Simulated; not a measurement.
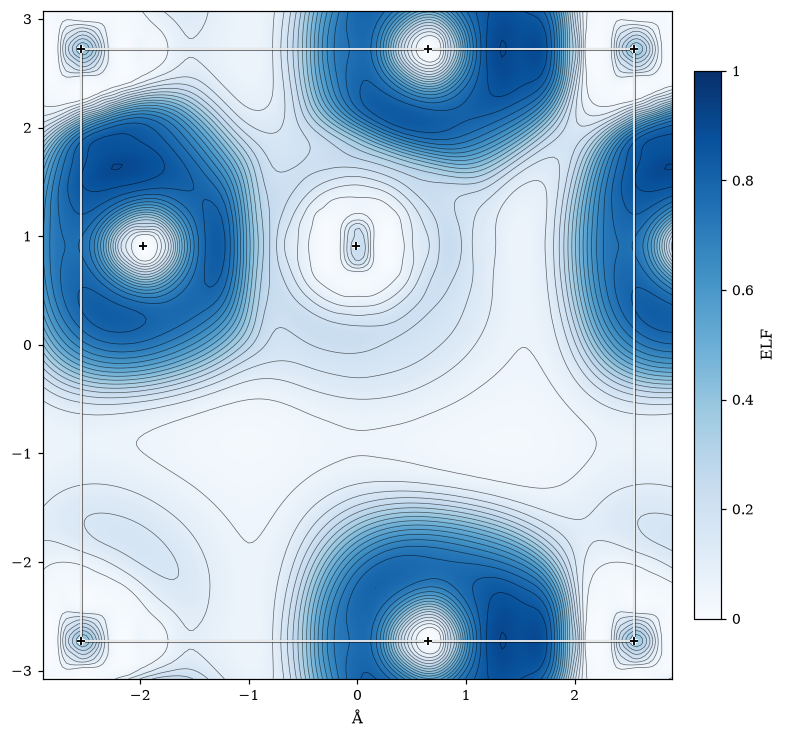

The ELF on a plane through atoms (crosses mark nuclei in the plane).

These are results of an electronic-structure code, DFT PBEsol, scalar-relativistic, plane waves, PAW, not measurements.

Candidates:
A. InGaP2, a = 4.00 Å, b = 4.00 Å, c = 19.70 Å, α = 89.03°, β = 88.06°, γ = 60.00°. Space group P1; a point of a scan over the structure, not its minimum; a structure from a database of computed crystals, not necessarily the ambient phase; not relaxed (largest force 0.6 eV/Å); PAW files of the earlier set (soft_1).
B. AlGaN2, a = 3.15 Å, b = 3.15 Å, c = 5.10 Å, α = 90.00°, β = 90.00°, γ = 120.00°. Space group P3m1; a structure from a database of computed crystals, not necessarily the ambient phase; PAW files of the earlier set (soft_1).

> Which candidate gave the map?

Candidate B: AlGaN2 on the (110) plane of the conventional cell, which holds Al, Ga and N. Al–N (1.90 Å): the ELF peaks at about 0.90 in the valence shell of N, 0.7 Å from its nucleus, and is about 0.90 at the midpoint. Ga–N (1.93 Å): the ELF peaks at about 0.85 in the valence shell of N, 0.7 Å from its nucleus, and is about 0.45 at the midpoint.

Wall time of the runs: PBEsol cell relaxation (4 atoms), 29 s on one thread of AMD EPYC 7R43 (Zen 3); PBEsol single point (12 atoms), 2.6 min on 2 threads of Arm Neoverse N1. The times give a sense of scale, and aren't a controlled comparison. The hosts were shared, so the times are rough. The program was a development build.
